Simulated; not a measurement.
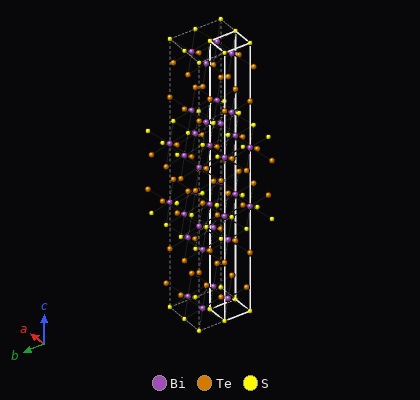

Bi2Te2S, space group R-3m (No. 166), a = 4.325 Å, b = 4.325 Å, c = 30.071 Å, α = 90.00°, β = 90.00°, γ = 120.00°. Origin: coordinates from a relaxation in a fixed cell with DFT PBE, scalar-relativistic, plane waves, PAW. Forms under 0.4 % of the area are left out.

What shape follows from the Bravais–Friedel–Donnay–Harker rule?

The forms computed, by share of the surface:

```tsv
form	faces	d (Å)	share of area (%)
{003}	2	10.024	55.3
{101}	6	3.717	30.0
{012}	6	3.635	14.7
```

The crystal is plate-like. Widths along a, b and c stand as 1.00 : 1.00 : 0.32.

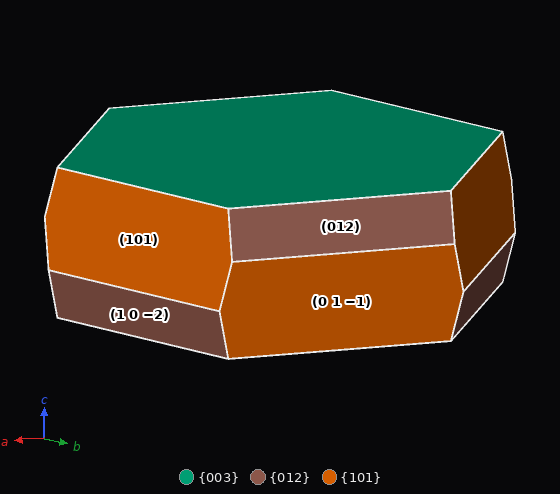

The computed shape, faces indexed. The rule is geometric and ignores bonding and growth conditions.

The PBE relaxation behind this (5 atoms in its input) took 42 s on one thread of Intel Xeon Platinum 8488C (Sapphire Rapids), with a peak memory of 0.53 GiB. The host was shared, and the program was a development build.
